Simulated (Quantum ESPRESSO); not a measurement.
# TiO₂: band-structure run (part 2 of 2)

The same run, continued: TiO₂ (P4₂/mnm, 6 atoms in the cell); Kohn-Sham DFT of a periodic cell, WC, PseudoDojo 0.4.1 SR PBE standard, no spin polarisation (Quantum ESPRESSO 7.5); cutoff 1142.88 eV, 6×6×9 k-mesh, fermi-dirac of 0.05 eV. The structure derives from a Materials Project entry.

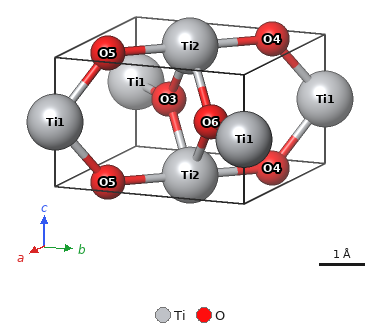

Fig. 1: The structure as given in the input (ball-and-stick view of the cell of the calculation, seen slightly off an axis; atoms are numbered from 1 in the order of the input).

Output, continued:
```
   -47.7416 -47.7416 -24.2774 -24.2774 -24.0044 -24.0044 -23.9946 -23.9946
    -8.0183  -8.0183  -7.5283  -7.5283   4.3880   4.3880   4.7219   4.7219
     5.4730   5.4730   6.2648   6.2648   7.1432   7.1432   7.9674   7.9674
    11.2773  11.2773  12.2668  12.2668  12.8018  12.8018  14.0225  14.0225
    15.9149

          k = 0.0000-0.5000 0.6908 (  5500 PWs)   bands (ev):

   -47.7325 -47.7325 -24.3735 -24.3735 -23.9894 -23.9894 -23.9790 -23.9790
    -8.0673  -8.0673  -7.3658  -7.3658   3.9379   3.9379   4.9224   4.9224
     5.6825   5.6825   6.4660   6.4660   7.0247   7.0247   7.9286   7.9286
    10.9512  10.9512  12.2411  12.2411  12.9226  12.9226  14.0049  14.0049
    16.1514

          k = 0.1667 0.1667 0.0000 (  5492 PWs)   bands (ev):

   -47.7789 -47.7659 -24.1443 -24.1041 -24.0146 -23.9730 -23.9320 -23.9063
    -8.9900  -8.0073  -7.4338  -7.2746   3.3402   3.9240   4.3527   5.1468
     5.2218   6.0009   6.4542   7.0260   7.6879   7.9986   8.1812   8.8121
    10.9337  11.4866  11.5208  11.8050  11.9143  13.3818  13.8184  15.3989
    15.6642

          k = 0.1667 0.1667 0.1727 (  5478 PWs)   bands (ev):

   -47.7737 -47.7615 -24.1303 -24.0930 -24.0175 -23.9826 -23.9706 -23.9578
    -8.8683  -7.9221  -7.4887  -7.3343   3.4970   4.0724   4.3964   5.0447
     5.1018   6.1699   6.6586   6.6891   7.2539   7.9948   8.0790   8.6788
    11.1692  11.4386  11.6292  11.9248  11.9747  13.2896  13.9688  15.0953
    15.4767

          k = 0.1667 0.1667 0.3454 (  5492 PWs)   bands (ev):

   -47.7604 -47.7505 -24.1314 -24.1087 -24.0935 -24.0531 -23.9906 -23.9658
    -8.5509  -7.7169  -7.6213  -7.4850   3.9006   4.4202   4.4494   4.9187
     5.2909   5.6127   6.3310   6.7239   7.0967   7.5784   7.8113   8.5332
    11.2138  11.5737  11.9057  12.1439  12.2220  13.0524  14.2072  14.7280
    15.1730

          k = 0.1667 0.1667 0.5181 (  5499 PWs)   bands (ev):

   -47.7449 -47.7384 -24.2763 -24.2629 -24.0470 -24.0191 -23.9821 -23.9646
    -8.1832  -7.7504  -7.6558  -7.5000   4.3688   4.5582   4.5609   4.6867
     5.3772   5.6781   5.8314   6.7622   6.8766   7.4025   7.4837   8.1912
    11.1383  11.8812  12.1604  12.3007  12.3537  12.9057  14.0996  14.7896
    15.0477

          k = 0.1667 0.1667 0.6908 (  5510 PWs)   bands (ev):

   -47.7337 -47.7314 -24.3704 -24.3627 -24.0073 -23.9938 -23.9767 -23.9729
    -8.0348  -7.7667  -7.6910  -7.4016   4.1321   4.6515   4.7441   4.7537
     5.0828   6.1316   6.2728   6.5281   6.6153   7.2425   7.5269   7.5525
    11.3181  11.9825  12.1148  12.2691  12.4347  13.0008  14.0034  14.7982
    15.0741

          k = 0.1667 0.3333 0.0000 (  5483 PWs)   bands (ev):

   -47.7761 -47.7686 -24.1370 -24.0861 -24.0343 -23.9820 -23.9265 -23.9117
    -8.7589  -8.1442  -7.5110  -7.3450   3.5120   4.0804   4.8693   5.1516
     5.2271   5.8885   6.3128   7.0937   7.1514   7.7354   7.8843   8.4867
    11.1050  11.5574  11.6532  12.0513  12.2129  13.0874  14.3255  15.2990
    15.5782

          k = 0.1667 0.3333 0.1727 (  5487 PWs)   bands (ev):

   -47.7711 -47.7641 -24.1238 -24.0744 -24.0384 -23.9862 -23.9723 -23.9597
    -8.6472  -8.0518  -7.5605  -7.3996   3.6605   4.2406   4.6586   4.9794
     5.3588   6.1471   6.3844   6.6259   7.0893   7.5481   7.9428   8.4026
    11.3103  11.6204  11.6988  12.0954  12.2410  13.0032  14.4036  14.9632
    15.3824

          k = 0.1667 0.3333 0.3454 (  5489 PWs)   bands (ev):

   -47.7583 -47.7526 -24.1323 -24.1190 -24.0823 -24.0384 -24.0026 -23.9708
    -8.3664  -7.8477  -7.6543  -7.5309   4.0323   4.4548   4.5959   4.7999
     5.4827   5.8002   6.1095   6.5802   6.9794   7.4638   7.8136   8.3122
    11.3839  11.6906  11.8843  12.2173  12.4049  12.8281  14.2450  14.6996
    15.1935

          k = 0.1667 0.3333 0.5181 (  5503 PWs)   bands (ev):

   -47.7435 -47.7397 -24.2775 -24.2679 -24.0412 -24.0040 -23.9950 -23.9678
    -8.1020  -7.8535  -7.6270  -7.5071   4.3005   4.4080   4.5079   4.8789
     5.1292   5.7861   6.1904   6.6237   6.9097   7.3027   7.6977   8.2435
    11.1069  11.7962  12.0267  12.2699  12.5230  12.8514  13.9807  14.5673
    15.3785

          k = 0.1667 0.3333 0.6908 (  5510 PWs)   bands (ev):

   -47.7332 -47.7319 -24.3727 -24.3657 -24.0042 -23.9888 -23.9795 -23.9736
    -8.0735  -7.9051  -7.5414  -7.3565   3.9479   4.2445   4.7590   4.9548
     5.0749   6.0617   6.2823   6.4834   6.9938   7.4316   7.5680   7.9454
    11.0398  11.5350  12.1772  12.2642  12.5472  12.9858  13.9440  14.4914
    15.5451

          k = 0.1667-0.5000 0.0000 (  5506 PWs)   bands (ev):

   -47.7724 -47.7724 -24.1120 -24.1120 -24.0086 -24.0086 -23.9191 -23.9191
    -8.4402  -8.4402  -7.4526  -7.4526   3.8402   3.8402   5.1904   5.1904
     5.5938   5.5938   6.4221   6.4221   7.4095   7.4095   8.0519   8.0519
    11.3978  11.3978  11.9156  11.9156  12.6700  12.6700  15.0625  15.0625
    15.3970

          k = 0.1667-0.5000 0.1727 (  5500 PWs)   bands (ev):

   -47.7676 -47.7676 -24.1006 -24.1006 -24.0122 -24.0122 -23.9653 -23.9653
    -8.3409  -8.3409  -7.4999  -7.4999   3.9908   3.9908   4.8752   4.8752
     5.8441   5.8441   6.5593   6.5593   6.9858   6.9858   8.1114   8.1114
    11.5548  11.5548  11.9431  11.9431  12.6160  12.6160  14.8931  14.8931
    15.3733

          k = 0.1667-0.5000 0.3454 (  5500 PWs)   bands (ev):

   -47.7554 -47.7554 -24.1287 -24.1287 -24.0581 -24.0581 -23.9865 -23.9865
    -8.1095  -8.1095  -7.5964  -7.5964   4.3511   4.3511   4.5859   4.5859
     5.7151   5.7151   6.4495   6.4495   6.9939   6.9939   8.0435   8.0435
    11.6567  11.6567  12.0353  12.0353  12.5856  12.5856  14.4637  14.4637
    15.5376

          k = 0.1667-0.5000 0.5181 (  5508 PWs)   bands (ev):

   -47.7416 -47.7416 -24.2743 -24.2743 -24.0239 -24.0239 -23.9789 -23.9789
    -7.9854  -7.9854  -7.5595  -7.5595   4.2970   4.2970   4.6615   4.6615
     5.4619   5.4619   6.4775   6.4775   7.1245   7.1245   8.0053   8.0053
    11.3658  11.3658  12.1877  12.1877  12.6925  12.6925  14.1952  14.1952
    15.7924

          k = 0.1667-0.5000 0.6908 (  5486 PWs)   bands (ev):

   -47.7325 -47.7325 -24.3706 -24.3706 -23.9959 -23.9959 -23.9761 -23.9761
    -8.0265  -8.0265  -7.4073  -7.4073   3.9636   3.9636   4.8465   4.8465
     5.5682   5.5682   6.3964   6.3964   7.2416   7.2416   8.0122   8.0122
    11.0707  11.0707  12.2339  12.2339  12.7994  12.7994  14.1358  14.1358
    15.9937

          k = 0.3333 0.3333 0.0000 (  5502 PWs)   bands (ev):

   -47.7745 -47.7702 -24.1508 -24.1147 -24.0065 -23.9690 -23.9233 -23.9148
    -8.6454  -8.2897  -7.4781  -7.3416   3.3916   3.8605   5.1107   5.1803
     5.2438   6.0977   6.6254   7.1543   7.3404   7.4716   7.7303   8.2807
    10.9159  11.3993  11.5324  11.9200  12.5200  13.0048  14.5247  15.3835
    15.3951

          k = 0.3333 0.3333 0.1727 (  5479 PWs)   bands (ev):

   -47.7696 -47.7655 -24.1365 -24.1031 -24.0111 -23.9739 -23.9669 -23.9649
    -8.5362  -8.1936  -7.5260  -7.3986   3.5381   4.0118   4.6888   4.8898
     5.6852   6.4557   6.6558   6.7803   7.1603   7.5810   7.5945   8.0751
    11.1330  11.5818  11.5824  11.9648  12.4575  12.8964  14.6133  15.0391
    15.4752

          k = 0.3333 0.3333 0.3454 (  5490 PWs)   bands (ev):

   -47.7571 -47.7538 -24.1268 -24.1149 -24.0987 -24.0586 -23.9852 -23.9629
    -8.2605  -7.9671  -7.6236  -7.5430   3.9129   4.3748   4.3835   4.5554
     5.8263   6.1637   6.3528   6.8212   7.0984   7.4442   7.5865   8.0183
    11.5365  11.5439  11.8705  12.1058  12.3730  12.6582  14.4438  14.9479
    15.1673

          k = 0.3333 0.3333 0.5181 (  5486 PWs)   bands (ev):

   -47.7426 -47.7405 -24.2734 -24.2652 -24.0508 -24.0253 -23.9779 -23.9629
    -8.0162  -7.8055  -7.7073  -7.5559   4.2409   4.2869   4.3307   4.6802
     5.3096   5.8015   6.5356   6.6125   6.9995   7.4084   7.7861   8.2298
    11.2775  11.9122  12.0727  12.0778  12.2499  12.6987  14.1743  15.0350
    15.0357

          k = 0.3333 0.3333 0.6908 (  5487 PWs)   bands (ev):

   -47.7329 -47.7321 -24.3696 -24.3627 -24.0091 -23.9963 -23.9761 -23.9730
    -8.0318  -7.8144  -7.6286  -7.3976   3.9207   4.3382   4.5309   4.7034
     5.1559   5.8742   6.2795   6.3589   7.3065   7.6050   7.8770   8.1766
    11.0962  11.7521  12.1429  12.1991  12.2840  12.8265  14.0992  15.0002
    15.0618

          k = 0.3333-0.5000 0.0000 (  5488 PWs)   bands (ev):

   -47.7723 -47.7723 -24.1424 -24.1424 -23.9785 -23.9785 -23.9190 -23.9190
    -8.4769  -8.4769  -7.3995  -7.3995   3.5302   3.5302   5.1237   5.1237
     5.8271   5.8271   6.8977   6.8977   7.5787   7.5787   7.7950   7.7950
    11.0906  11.0906  11.6628  11.6628  12.8069  12.8069  14.9142  14.9142
    15.5739

          k = 0.3333-0.5000 0.1727 (  5490 PWs)   bands (ev):

   -47.7675 -47.7675 -24.1289 -24.1289 -23.9845 -23.9845 -23.9652 -23.9652
    -8.3736  -8.3736  -7.4525  -7.4525   3.6763   3.6763   4.7774   4.7774
     6.1953   6.1953   7.0463   7.0463   7.1476   7.1476   7.7257   7.7257
    11.3028  11.3028  11.7174  11.7174  12.7012  12.7012  14.9444  14.9444
    15.4150

          k = 0.3333-0.5000 0.3454 (  5498 PWs)   bands (ev):

   -47.7554 -47.7554 -24.1213 -24.1213 -24.0845 -24.0845 -23.9682 -23.9682
    -8.1162  -8.1162  -7.5797  -7.5797   4.0435   4.0435   4.4160   4.4160
     6.1618   6.1618   6.7684   6.7684   7.2300   7.2300   7.6701   7.6701
    11.6674  11.6674  11.8263  11.8263  12.4697  12.4697  14.8004  14.8004
    15.3516

          k = 0.3333-0.5000 0.5181 (  5482 PWs)   bands (ev):

   -47.7416 -47.7416 -24.2677 -24.2677 -24.0443 -24.0443 -23.9663 -23.9663
    -7.8972  -7.8972  -7.6440  -7.6440   4.2008   4.2008   4.4352   4.4352
     5.5918   5.5918   6.6510   6.6510   7.2652   7.2652   8.0208   8.0208
    11.6267  11.6267  12.0455  12.0455  12.4020  12.4020  14.5924  14.5924
    15.4713

          k = 0.3333-0.5000 0.6908 (  5488 PWs)   bands (ev):

   -47.7325 -47.7325 -24.3646 -24.3646 -24.0057 -24.0057 -23.9737 -23.9737
    -7.9213  -7.9213  -7.5139  -7.5139   4.0597   4.0597   4.5986   4.5986
     5.4611   5.4611   6.3197   6.3197   7.5405   7.5405   8.1848   8.1848
    11.3840  11.3840  12.2219  12.2219  12.4735  12.4735  14.5040  14.5040
    15.5742

          k =-0.5000-0.5000 0.0000 (  5444 PWs)   bands (ev):

   -47.7723 -47.7723 -24.1540 -24.1540 -23.9670 -23.9670 -23.9190 -23.9190
    -8.4940  -8.4940  -7.3740  -7.3740   3.3968   3.3968   5.0927   5.0927
     6.0945   6.0945   6.7822   6.7822   7.6651   7.6651   7.8926   7.8926
    10.8944  10.8944  11.5386  11.5386  12.8652  12.8652  14.8561  14.8561
    15.6562

          k =-0.5000-0.5000 0.1727 (  5484 PWs)   bands (ev):

   -47.7675 -47.7675 -24.1395 -24.1395 -23.9742 -23.9742 -23.9650 -23.9650
    -8.3888  -8.3888  -7.4298  -7.4298   3.5426   3.5426   4.7427   4.7427
     6.5842   6.5842   6.8688   6.8688   7.2433   7.2433   7.7235   7.7235
    11.1336  11.1336  11.6198  11.6198  12.7390  12.7390  14.9346  14.9346
    15.4726

          k =-0.5000-0.5000 0.3454 (  5508 PWs)   bands (ev):

   -47.7554 -47.7554 -24.1117 -24.1117 -24.1013 -24.1013 -23.9614 -23.9614
    -8.1195  -8.1195  -7.5713  -7.5713   3.9140   3.9140   4.3591   4.3591
     6.3873   6.3873   7.1063   7.1063   7.1067   7.1067   7.5037   7.5037
    11.5809  11.5809  11.8238  11.8238  12.4001  12.4001  15.0550  15.0550
    15.1627

          k =-0.5000-0.5000 0.5181 (  5468 PWs)   bands (ev):

   -47.7415 -47.7415 -24.2641 -24.2641 -24.0527 -24.0527 -23.9620 -23.9620
    -7.8069  -7.8069  -7.7325  -7.7325   4.2015   4.2015   4.2882   4.2882
     5.6700   5.6700   6.6637   6.6637   7.4185   7.4185   7.9906   7.9906
    11.9705  11.9705  11.9790  11.9790  12.0494  12.0494  15.0285  15.0285
    15.0644

          k =-0.5000-0.5000 0.6908 (  5480 PWs)   bands (ev):

   -47.7325 -47.7325 -24.3615 -24.3615 -24.0101 -24.0101 -23.9731 -23.9731
    -7.8378  -7.8378  -7.5980  -7.5980   4.1991   4.1991   4.3689   4.3689
     5.4447   5.4447   6.2890   6.2890   7.6577   7.6577   8.2745   8.2745
    11.6536  11.6536  12.1940  12.1940  12.2190  12.2190  14.9993  14.9993
    15.0529

     the Fermi energy is     9.8981 ev

!    total energy              =    -370.02895420 Ry
     estimated scf accuracy    <          3.7E-10 Ry
     smearing contrib. (-TS)   =      -0.00000000 Ry
     internal energy E=F+TS    =    -370.02895420 Ry

     The total energy is F=E-TS. E is the sum of the following terms:
     one-electron contribution =    -123.14278358 Ry
     hartree contribution      =      84.99363995 Ry
     xc contribution           =     -67.79218334 Ry
     ewald contribution        =    -264.08762723 Ry

     convergence has been achieved in  16 iterations

     Forces acting on atoms (cartesian axes, Ry/au):

     atom    1 type  1   force =     0.00000000    0.00000000   -0.00000000
     atom    2 type  1   force =     0.00000000    0.00000000    0.00000000
     atom    3 type  2   force =     0.00172895    0.00172895   -0.00000000
     atom    4 type  2   force =    -0.00172895    0.00172895    0.00000000
     atom    5 type  2   force =     0.00172895   -0.00172895   -0.00000000
     atom    6 type  2   force =    -0.00172895   -0.00172895    0.00000000

     Total force =     0.004890     Total SCF correction =     0.000002

     Computing stress (Cartesian axis) and pressure

          total   stress  (Ry/bohr**3)                   (kbar)     P=      -26.91
  -0.00014643   0.00000000   0.00000000          -21.54        0.00        0.00
   0.00000000  -0.00014643   0.00000000            0.00      -21.54        0.00
   0.00000000   0.00000000  -0.00025590            0.00        0.00      -37.64

=------------------------------------------------------------------------------=
   JOB DONE.
=------------------------------------------------------------------------------=
```

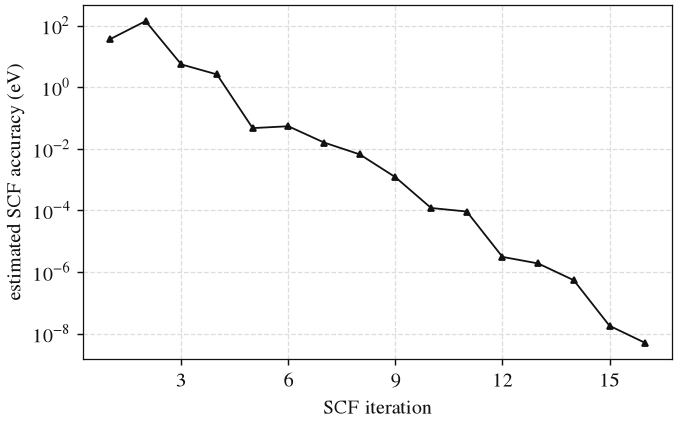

Fig. 2: Convergence of the self-consistent field: estimated SCF accuracy against the iteration. The field takes 16 iterations in all.

The run was set up as follows.

The input:
```
&CONTROL
  calculation = 'scf'
  prefix = 'pwscf'
  outdir = './tmp'
  pseudo_dir = './pseudo'
  tprnfor = .true.
  tstress = .true.
  disk_io = 'low'
/
&SYSTEM
  ibrav = 0
  nat = 6
  ntyp = 2
  ecutwfc = 84
  nbnd = 33
  input_dft = 'wc'
  occupations = 'smearing'
  smearing = 'fd'
  degauss = 0.00367493
/
&ELECTRONS
  conv_thr = 1.2d-09
  electron_maxstep = 120
  mixing_beta = 0.5
/
ATOMIC_SPECIES
Ti    47.8670 Ti.upf
O     15.9990 O.upf
CELL_PARAMETERS angstrom
   4.5998373239    0.0000000000    0.0000000000
   0.0000000000    4.5998373239    0.0000000000
   0.0000000000    0.0000000000    2.9592135600
ATOMIC_POSITIONS crystal
Ti     0.0000000000    0.0000000000    0.5000000000
Ti     0.5000000000    0.5000000000    0.0000000000
O      0.3043213200    0.3043213200    0.5000000000
O      0.1956786800    0.8043213200    0.0000000000
O      0.8043213200    0.1956786800    0.0000000000
O      0.6956786800    0.6956786800    0.5000000000
K_POINTS automatic
6 6 9 0 0 0
```

File bands.in:
```
&CONTROL
  calculation = 'bands'
  prefix = 'pwscf'
  outdir = './tmp'
  pseudo_dir = './pseudo'
  disk_io = 'low'
  verbosity = 'high'
/
&SYSTEM
  ibrav = 0
  nat = 6
  ntyp = 2
  ecutwfc = 84
  nbnd = 33
  input_dft = 'wc'
  occupations = 'smearing'
  smearing = 'fd'
  degauss = 0.00367493
/
&ELECTRONS
  conv_thr = 1d-08
  electron_maxstep = 120
  mixing_beta = 0.5
  diago_full_acc = .true.
/
ATOMIC_SPECIES
Ti    47.8670 Ti.upf
O     15.9990 O.upf
CELL_PARAMETERS angstrom
   4.5998373239    0.0000000000    0.0000000000
   0.0000000000    4.5998373239    0.0000000000
   0.0000000000    0.0000000000    2.9592135600
ATOMIC_POSITIONS crystal
Ti     0.0000000000    0.0000000000    0.5000000000
Ti     0.5000000000    0.5000000000    0.0000000000
O      0.3043213200    0.3043213200    0.5000000000
O      0.1956786800    0.8043213200    0.0000000000
O      0.8043213200    0.1956786800    0.0000000000
O      0.6956786800    0.6956786800    0.5000000000
K_POINTS crystal
60
 0.0000000000  0.0000000000  0.0000000000 1
 0.0000000000  0.1250000000  0.0000000000 1
 0.0000000000  0.2500000000  0.0000000000 1
 0.0000000000  0.3750000000  0.0000000000 1
 0.0000000000  0.5000000000  0.0000000000 1
 0.1250000000  0.5000000000  0.0000000000 1
 0.2500000000  0.5000000000  0.0000000000 1
 0.3750000000  0.5000000000  0.0000000000 1
 0.5000000000  0.5000000000  0.0000000000 1
 0.4285714286  0.4285714286  0.0000000000 1
 0.3571428571  0.3571428571  0.0000000000 1
 0.2857142857  0.2857142857  0.0000000000 1
 0.2142857143  0.2142857143  0.0000000000 1
 0.1428571429  0.1428571429  0.0000000000 1
 0.0714285714  0.0714285714  0.0000000000 1
 0.0000000000  0.0000000000  0.0000000000 1
 0.0000000000  0.0000000000  0.0625000000 1
 0.0000000000  0.0000000000  0.1250000000 1
 0.0000000000  0.0000000000  0.1875000000 1
 0.0000000000  0.0000000000  0.2500000000 1
 0.0000000000  0.0000000000  0.3125000000 1
 0.0000000000  0.0000000000  0.3750000000 1
 0.0000000000  0.0000000000  0.4375000000 1
 0.0000000000  0.0000000000  0.5000000000 1
 0.0000000000  0.1000000000  0.5000000000 1
 0.0000000000  0.2000000000  0.5000000000 1
 0.0000000000  0.3000000000  0.5000000000 1
 0.0000000000  0.4000000000  0.5000000000 1
 0.0000000000  0.5000000000  0.5000000000 1
 0.1000000000  0.5000000000  0.5000000000 1
 0.2000000000  0.5000000000  0.5000000000 1
 0.3000000000  0.5000000000  0.5000000000 1
 0.4000000000  0.5000000000  0.5000000000 1
 0.5000000000  0.5000000000  0.5000000000 1
 0.4285714286  0.4285714286  0.5000000000 1
 0.3571428571  0.3571428571  0.5000000000 1
 0.2857142857  0.2857142857  0.5000000000 1
 0.2142857143  0.2142857143  0.5000000000 1
 0.1428571429  0.1428571429  0.5000000000 1
 0.0714285714  0.0714285714  0.5000000000 1
 0.0000000000  0.0000000000  0.5000000000 1
 0.0000000000  0.5000000000  0.0000000000 1
 0.0000000000  0.5000000000  0.0555555556 1
 0.0000000000  0.5000000000  0.1111111111 1
 0.0000000000  0.5000000000  0.1666666667 1
 0.0000000000  0.5000000000  0.2222222222 1
 0.0000000000  0.5000000000  0.2777777778 1
 0.0000000000  0.5000000000  0.3333333333 1
 0.0000000000  0.5000000000  0.3888888889 1
 0.0000000000  0.5000000000  0.4444444444 1
 0.0000000000  0.5000000000  0.5000000000 1
 0.5000000000  0.5000000000  0.0000000000 1
 0.5000000000  0.5000000000  0.0625000000 1
 0.5000000000  0.5000000000  0.1250000000 1
 0.5000000000  0.5000000000  0.1875000000 1
 0.5000000000  0.5000000000  0.2500000000 1
 0.5000000000  0.5000000000  0.3125000000 1
 0.5000000000  0.5000000000  0.3750000000 1
 0.5000000000  0.5000000000  0.4375000000 1
 0.5000000000  0.5000000000  0.5000000000 1
```

Run as:
```bash
OMP_NUM_THREADS=1 pw.x -in pw.in > pw.out
OMP_NUM_THREADS=1 pw.x -in bands.in > bands.out
```

Results in brief:

```csv
quantity,value
outcome,converged
space group (tolerance 0.01 Å),P4₂/mnm (136)
electrons treated,48
free energy,−5034.5004 eV
Fermi energy,9.898 eV
gap on the k-point mesh,1.87 eV
gap on the band path,1.87 eV
pressure,−2.69 GPa
largest force (length of the vector),0.063 eV/Å
hardware,"1 thread of Arm Neoverse V2, 24 GiB of memory available, shared host"
wall time,5.5 min
peak memory,0.22 GiB
```

Also noted for this run: potentials made for another functional. Points of doubt noted for this run: potentials made for another functional.
